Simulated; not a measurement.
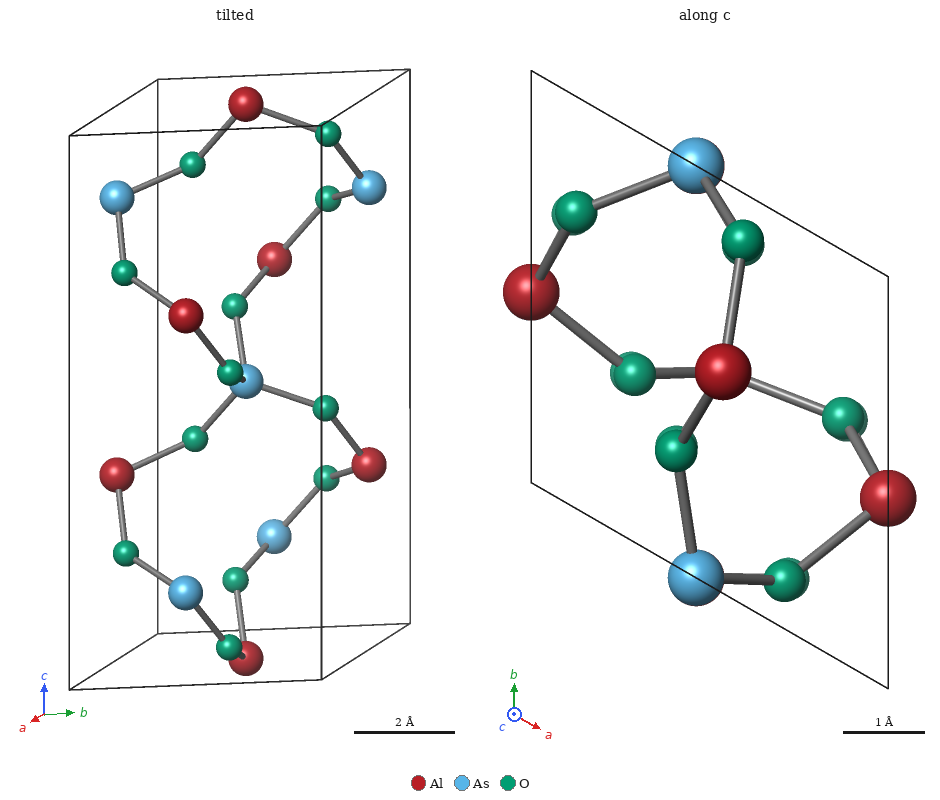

Ball-and-stick drawing of the structure, looking slightly off an axis and along the c axis. The edges of the conventional unit cell are marked.

Lattice: a = 5.137 Å, b = 5.137 Å, c = 11.447 Å, α = 90.00°, β = 90.00°, γ = 120.00°.

Question: What is the chemical formula?

Answer: AlAsO4. The cell holds 3 Al, 3 As, 12 O, counting shared atoms by their share.

Question: Identify the space group.

Answer: P3_121 (No. 152), with Al on 3a, As on 3b, O on 6c and O on 6c.

Question: To which atoms is each O bonded?

Answer: One Al and one As in a bent arrangement (about 1.8 Å to Al, 1.7 Å to As).

The initial geometry was a structure listed in the Materials Project. What is shown is the relaxed result from DFT PBE, scalar-relativistic, plane waves, PAW.

The PBE cell relaxation behind this (18 atoms in its input) took 5.7 min on one thread of Arm Neoverse N1, with a peak memory of 0.58 GiB. The host was shared with other jobs. The program was a development build.
